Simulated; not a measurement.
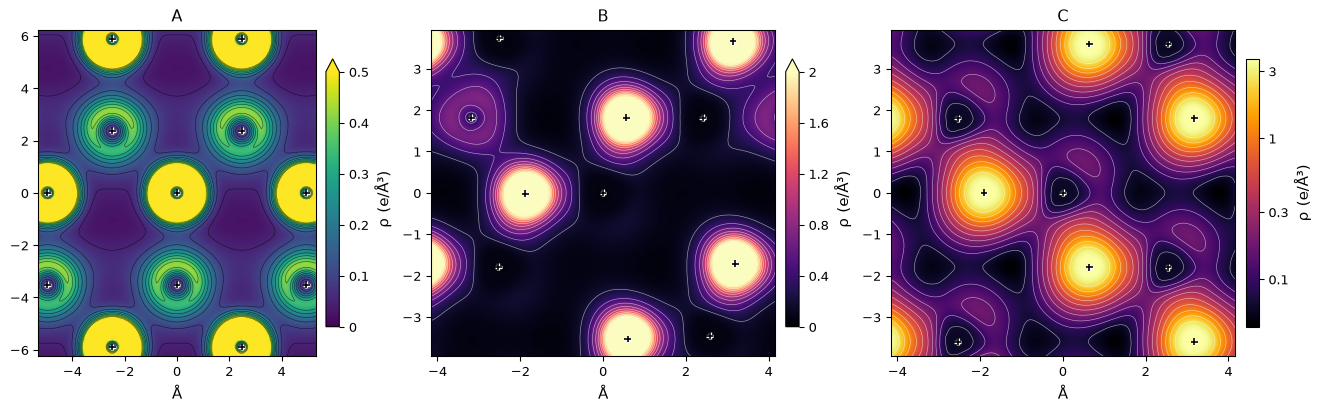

The valence electron density of 3 systems, each on a plane through atoms (crosses mark nuclei in the plane).

Method: DFT PBE, scalar-relativistic, plane waves, PAW.

System 1: AlN, the (010) plane of the calculation cell. Space group F-43m; a structure from a database of computed crystals, not necessarily the ambient phase.

System 2: Al16BN16 (cell with a defect), the (011̄) plane of the calculation cell. Spin-polarised.

```cif
data_structure
_symmetry_space_group_name_H-M 'P 1'
_symmetry_Int_Tables_number 1
_cell_length_a 7.6265
_cell_length_b 7.6265
_cell_length_c 7.6265
_cell_angle_alpha 109.471
_cell_angle_beta 109.471
_cell_angle_gamma 109.471
_cell_volume 341.47
loop_
_atom_site_label
_atom_site_type_symbol
_atom_site_fract_x
_atom_site_fract_y
_atom_site_fract_z
_atom_site_occupancy
Al1 Al 0.25296 0.00000 0.75181 1
Al2 Al 0.00000 0.00000 0.98309 1
Al3 Al 0.49819 0.75114 0.74819 1
Al4 Al 0.24886 0.74704 0.99704 1
Al5 Al 0.00000 0.73309 0.25000 1
Al6 Al 0.73309 0.00000 0.25000 1
Al7 Al 0.50181 0.00000 0.50296 1
Al8 Al 0.00000 0.25296 0.75181 1
Al9 Al 0.75114 0.49819 0.74819 1
Al10 Al 0.49819 0.49819 0.00114 1
Al11 Al 0.25296 0.50181 0.25000 1
Al12 Al 0.00000 0.50181 0.50296 1
Al13 Al 0.74704 0.74704 0.49886 1
Al14 Al 0.74704 0.24886 0.99704 1
Al15 Al 0.50181 0.25296 0.25000 1
Al16 Al 0.26691 0.26691 0.51691 1
N1 N 0.25000 0.75000 0.75000 1
N2 N 0.00000 0.74394 0.99394 1
N3 N 0.50831 0.50831 0.75831 1
N4 N 0.25000 0.50000 0.00000 1
N5 N 0.00000 0.49169 0.25000 1
N6 N 0.74394 0.74394 0.25000 1
N7 N 0.50000 0.75000 0.50000 1
N8 N 0.00000 0.00000 0.74169 1
N9 N 0.75000 0.25000 0.75000 1
N10 N 0.50000 0.25000 0.00000 1
N11 N 0.25606 0.25606 0.25000 1
N12 N 0.00000 0.25606 0.50606 1
N13 N 0.75000 0.50000 0.50000 1
N14 N 0.74394 0.00000 0.99394 1
N15 N 0.49169 0.00000 0.25000 1
N16 N 0.25606 0.00000 0.50606 1
B1 B 0.00000 0.00000 0.25000 1
```

System 3: BaSi, the (001) plane of the conventional cell. Space group Cmcm; computed pressure about 3 GPa in this cell.

```
CELL_PARAMETERS angstrom
4.95100 0.00000 0.00000
0.00000 11.78700 0.00000
0.00000 0.00000 4.01900
ATOMIC_POSITIONS crystal
Ba 0.00000 0.85691 0.75000
Ba 0.50000 0.35691 0.75000
Ba 0.00000 0.14309 0.25000
Ba 0.50000 0.64309 0.25000
Si 0.00000 0.55881 0.75000
Si 0.50000 0.05881 0.75000
Si 0.00000 0.44119 0.25000
Si 0.50000 0.94119 0.25000
```

Match each panel to its system.

Answer. Panel A is system 3, BaSi: the plane holds Ba and Si. Ba–Si (3.43 Å): ρ at the midpoint is about 0.12 e/Å³. Panel B is system 2, Al16BN16: the plane holds Al, N and B. Al–N (1.84 Å): ρ is about 0.75 e/Å³ halfway. Panel C is system 1, AlN: the plane holds Al and N. Al–N (1.91 Å): the density is about 0.67 e/Å³ at the midpoint.

Wall times: PBE single point (32 atoms), 6 s on 4 threads; PBE relaxation (2 runs, 4 to 33 atoms), 58 to 76 s each on 1 to 4 threads. They ran on Arm Neoverse V2. Launch command of the longest: `dft run input.yaml --threads 4 --pin off --max-ram 8192MiB --backend cpu --events-out ev --progress --plain --runs-dir out`. This isn't a like-for-like benchmark. The hosts were shared, so the times are rough. The program was a development build.
